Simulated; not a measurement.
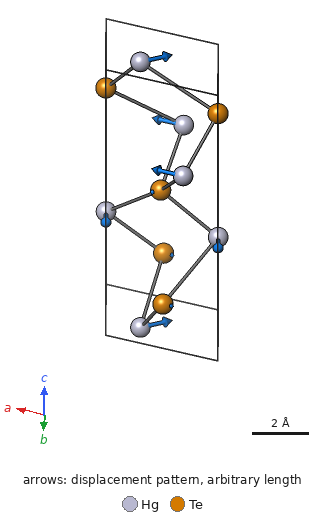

One vibrational mode of crystalline HgTe at the zone centre. The blue arrows are the displacements of the atoms (eigenvector over the root of the mass), of arbitrary overall length and sign. The picture is a ball-and-stick view of the cell of the calculation, seen from a free direction.

The calculation used an electronic-structure code, DFT r2SCAN, scalar-relativistic, plane waves, PAW.

Input
```yaml
crystal:
  lattice:
    - [4.6754953177, 0.0, 0.0]
    - [-2.3377476588, 4.0490977204, 0.0]
    - [0.0, 0.0, 10.3823415939]
  atoms:
    - { symbol: Hg, position: [0.6907651438, 0.6907651438, 0.0] }
    - { symbol: Hg, position: [0.3092348562, 0.0, 0.6666666667] }
    - { symbol: Hg, position: [0.0, 0.3092348562, 0.3333333333] }
    - { symbol: Te, position: [0.5113084227, 0.5113084227, 0.5] }
    - { symbol: Te, position: [0.4886915773, 0.0, 0.1666666667] }
    - { symbol: Te, position: [0.0, 0.4886915773, 0.8333333333] }
basis:
  ecutwfc: 500
kpoints:
  mp_grid: { grid: [6, 6, 4] }
hamiltonian:
  xc: r2scan
scf:
  occupations: { method: gaussian, width: 0.05 }
output:
  eigenvalues: true
phonons:
  method: fd
  supercell: [1, 1, 1]
  amplitude: 0.02
  eigenvectors: true
  dielectric: false
```

Run as
```bash
dft run input.yaml --threads 2 --pin off --max-ram 5120MiB --backend cpu --events-out ev --progress --plain --runs-dir out
```

Frequencies are those without the non-analytic (LO–TO) term.

### What mode is this, and where does it lie in the spectrum?

This is the A₁ mode at 3.8 meV, optical level 2 of 10, counted from below, Raman-active by symmetry. Atoms of one kind move against one another, with no net shift of any sublattice; the kinetic energy is shared as Hg 99 %, Te 1 %.

Timing: the r2SCAN phonon run behind this took 9.2 min of wall time on 2 threads of Arm Neoverse V1, with a peak memory of 1.8 GiB. The host was shared with other jobs. The program was a development build.
